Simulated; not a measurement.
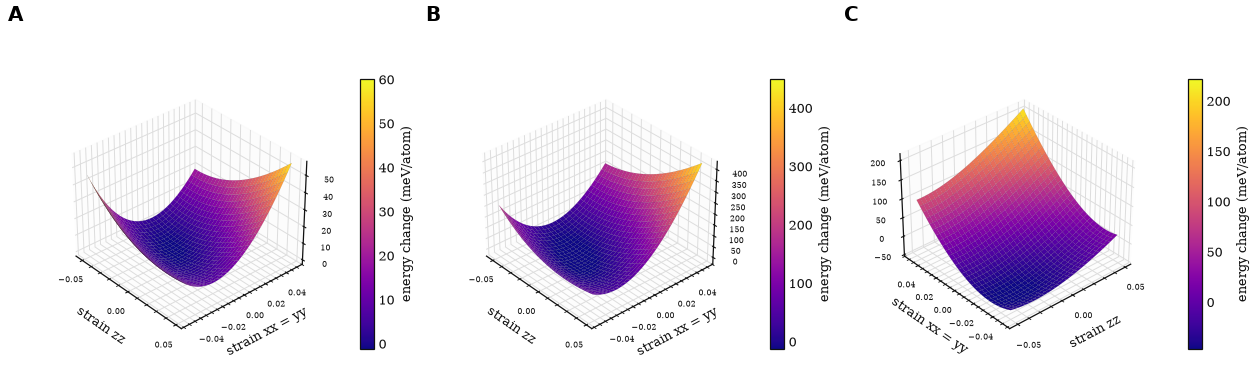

Each panel shows the map of the energy change over strain zz and strain xx = yy for one of these solids: LiPb, R-3m (No. 166), 22.2 Å³/atom; Sb, Pm-3m (No. 221), 31.6 Å³/atom; W, Im-3m (No. 229), 16.3 Å³/atom.

Computed with an electronic-structure code: biaxial strain in the xy plane and strain along z of a crystal, fractional coordinates fixed, by plane-wave density functional theory with PAW datasets, free energies less that of the undisturbed cell, pressure positive in compression. Level: PBEsol, no spin polarisation.

Question: Which panel belongs to which solid?

Answer: A is LiPb (energy change from −1.18 meV/atom to 60.07 meV/atom); B is W (energy change from −13 meV/atom to 449 meV/atom); C is Sb (energy change from −46 meV/atom to 222 meV/atom).

For LiPb, limits of the calculation: reference crystal is not relaxed.

For Sb, limits of the calculation: reference crystal is not relaxed.

For W, limits of the calculation: reference crystal is not relaxed.

Time and hardware: 75 of the runs behind this (PBEsol single point) took 1.5 to 13 s of wall time each (median 6.2 s), on one thread of various Arm Neoverse and Intel Xeon processors. The hosts were shared, so the times are rough. The program was a development build.
